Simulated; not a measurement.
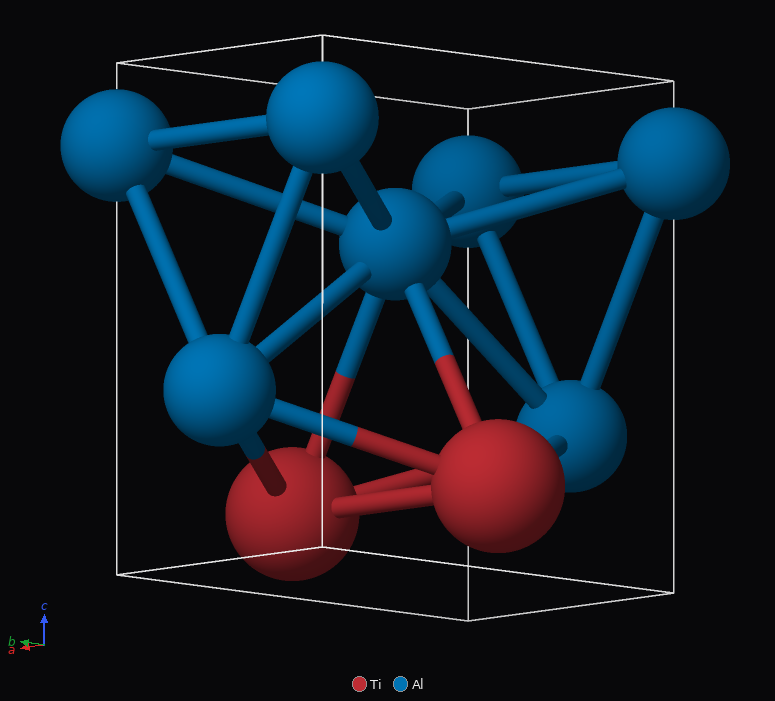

Drawn in the ball-and-stick manner and seen from a general direction. The conventional unit cell is outlined; an atom on or near a face, edge or corner is repeated at each equivalent position.

TiAl3, space group Pmm2 (No. 25), a = 2.78 Å, b = 4.67 Å, c = 4.90 Å, α = 90.00°, β = 90.00°, γ = 90.00°.

The numbers come from an electronic-structure code, DFT r2SCAN, scalar-relativistic, plane waves, PAW, using an energy cutoff of 500 eV, an 18×12×12 sampling of the Brillouin zone, Gaussian smearing of 0.15 eV, no spin polarisation.

### Metal or not?

No gap: in this calculation bands cross the Fermi level.

### Under what pressure is the structure?

The computed pressure is 0.0 GPa, close to zero.

It derives from a structure listed in the Materials Project. Earlier steps of the study, as a rule a relaxation of our own, may have changed the cell and positions, so they can lie some per cent off the listed ones. A calculation with the program used it as input.

Time and hardware: the r2SCAN single point behind this (4 atoms in its input) took 3.5 min on one thread of Intel Xeon at 2.5 GHz (Skylake/Cascade Lake), with a peak memory of 0.98 GiB. The host was shared, so the time is rough. The program was a development build.
